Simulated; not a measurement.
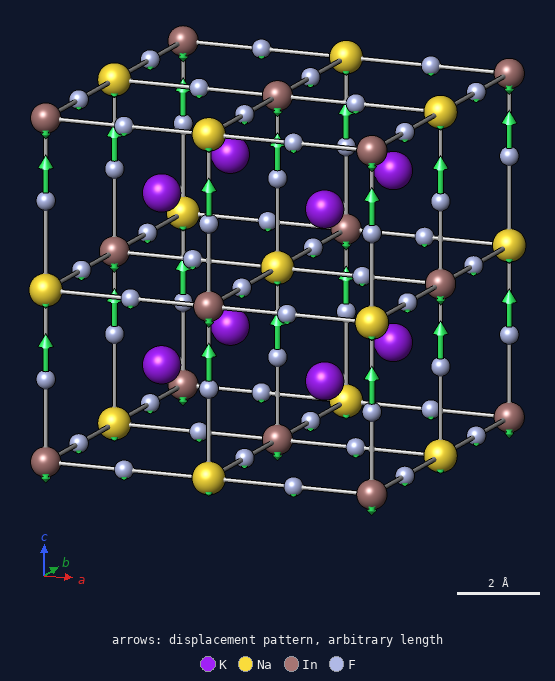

One vibrational mode of crystalline K2NaInF6 at the zone centre. The green arrows give the relative displacements of the atoms. A ball-and-stick model of the conventional cell (4 times the calculation's cell), seen slightly off an axis. Lengths and directions refer to the drawn axes. Only the shorter bonds are drawn.

Method: DFT PBE, scalar-relativistic, plane waves, PAW. (plane-wave cutoff 420 eV; k-point mesh 6 × 6 × 6; occupations gaussian; smearing width 0.05 eV; no spin polarisation)

Frequencies are those without the non-analytic (LO–TO) term.

**Describe the mode and give its frequency.**

This is the T₁u mode (triply degenerate; one member of the set is drawn) at 446 cm⁻¹, optical level 9 of 10, counted from below (1 lower level is imaginary, so the structure is unstable), infrared-active by symmetry. The K atoms hardly move; it stretches short F–In bonds (2.10 Å); the kinetic energy is shared as F 84 %, In 15 %, Na 1 %.

Cost: the PBE phonon run behind this took 94 s of wall time on 2 threads of Arm Neoverse V1, with a peak memory of 0.74 GiB. Launch command: `dft run input.yaml --threads 2 --pin off --max-ram 5120MiB --backend cpu --events-out ev --progress --plain --runs-dir out`. The host was shared, so the time is rough. The program was a development build.
